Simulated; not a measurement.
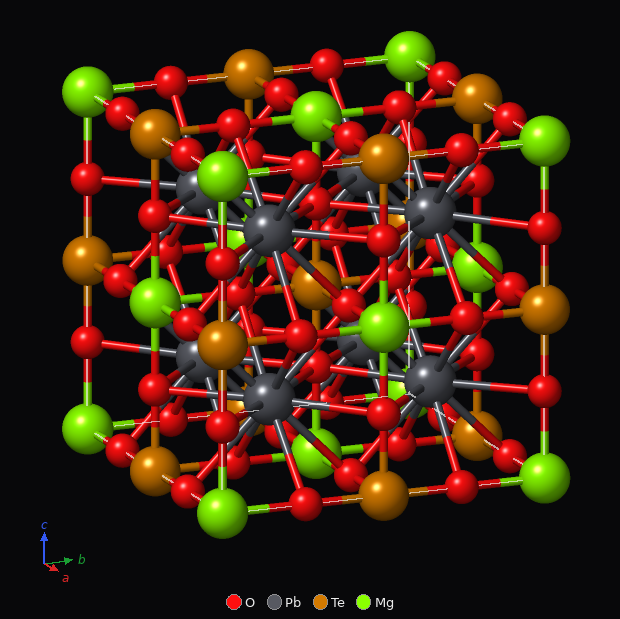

Drawn in the ball-and-stick manner and seen slightly off an axis. The frame is the conventional unit cell; atoms at its boundary are shown with their periodic copies.

Cell dimensions are a = 7.98 Å, b = 7.98 Å, c = 7.98 Å, α = 90.00°, β = 90.00°, γ = 90.00°.

The composition is MgTePb2O6.

> What kind of lattice is this?

Face-centred cubic.

> Which space group does it belong to?

Fm-3m (No. 225), with O on 24e, Pb on 8c, Te on 4b and Mg on 4a.

> Structure type?

Double perovskite (elpasolite, K₂NaAlF₆ type).

The model was built from a structure as deposited in the Crystallography Open Database, scaled to 99.2 % of the listed volume. This is the structure after a relaxation with DFT, PAW plane waves, PBE.

At this level of theory the cell isn't at rest (compressed, at 5 GPa), so its distances can differ from those at equilibrium, the more so the softer the solid.

Cost: the run behind this (10 atoms in its input) needed 83 s on 2 threads of Intel Xeon Platinum 8375C (Ice Lake). The host was shared, so the time is rough. The program was a development build.
